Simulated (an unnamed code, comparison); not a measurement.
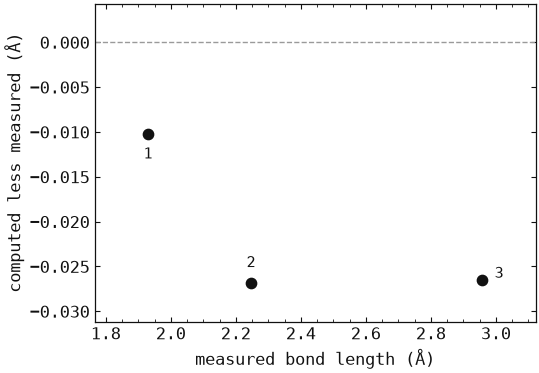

The picture above shows the comparison of calculated and measured values of the bond length for Ba₂CaTeO₆, space group Fm-3m (No. 225). The deviations are plotted against the measured values. Points: 1 = Te-O no.1; 2 = Ca-O no.2; 3 = Ba-O no.4.

Computed with the unnamed code: density functional and related methods for the ideal system with static nuclei, beside a published experiment.

```csv
setting,value
measurement temperature,293 K
method,LDA
wave cutoff,420 eV
k mesh,6x6x6
```

The measurement: single-crystal X-ray diffraction; bulk crystal.

> How well does the calculation follow the measurement?

The mean deviation, computed less measured, is −0.021 Å and the mean absolute deviation 0.021 Å; every computed value is too low.

Notes kept with the whole set of runs made for this paper; some concern runs or levels that aren't shown here:
- Cells, moduli and phonons were computed without spin-orbit coupling.
- Plain PBE (with or without D3, U or spin-orbit coupling) is not among the levels shown.
- r2SCAN is not among the levels shown.

Run times: 5 of the runs behind this (unnamed code; inputs of 10 atoms) took 1 to 18 s of wall time each (median 6.6 s), on 4 threads of AMD EPYC 7R43 (Zen 3) or Intel Xeon Platinum 8488C (Sapphire Rapids). The hosts were shared, so the times are rough. The unnamed code was a development build.
